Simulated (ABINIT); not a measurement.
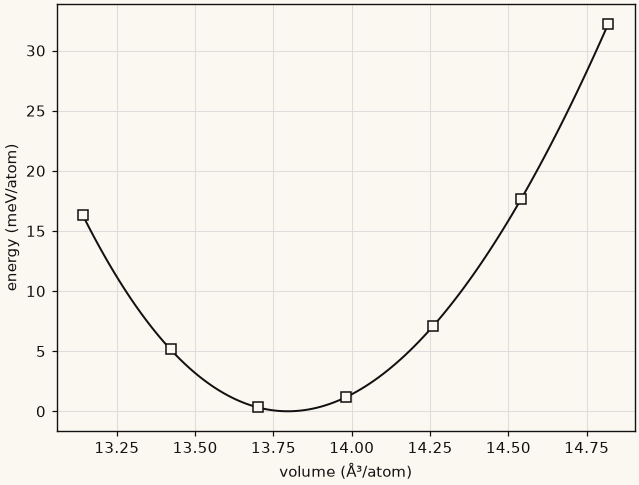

The figure shows the energy against volume.

How it was computed, with ABINIT 10.8.3: plane-wave DFT, no spin polarisation; energies at scaled volumes of the given cell, shape and fractions fixed, counted from the fit's minimum, third-order Birch-Murnaghan fit. Level: PBEsol.

### For which of these solids was it computed?
A. Ta₂Se, P4/nmm (No. 129)
B. TiSi₂, Fddd (No. 70)
C. TiAl₃, I4/mmm (No. 139)

B, TiSi₂: energy from 0.32 meV/atom to 32.25 meV/atom, V0 13.8 Å³/atom, B0 154 GPa. The others give: TiAl₃, energy from 0.15 meV/atom to 21.02 meV/atom, V0 15.55 Å³/atom, B0 112 GPa; Ta₂Se, energy from 0.23 meV/atom to 52.51 meV/atom, V0 18.38 Å³/atom, B0 179 GPa.

For Ta₂Se, limits of the calculation: pressures at fixed basis lie under the slope of the energies; the atomic fractions, and in a volume scan the shape, are frozen while scaling, which makes layered, chain and framework solids too stiff.

For TiAl₃, limits of the calculation: pressures at fixed basis lie under the slope of the energies; the atomic fractions, and in a volume scan the shape, are frozen while scaling, which makes layered, chain and framework solids too stiff.

For TiSi₂, limits of the calculation: pressures at fixed basis lie under the slope of the energies; the atomic fractions, and in a volume scan the shape, are frozen while scaling, which makes layered, chain and framework solids too stiff.

Run times: 3 timed runs behind this (PBEsol equation of state; inputs of 4 to 6 atoms) took 16 to 57 min of wall time each, on 1 to 4 threads or MPI ranks of Arm Neoverse V1 or Arm Neoverse V2. Launch command of the longest: `abinit run.abi > log 2>&1`. The hosts were shared with other jobs, which can slow a run.
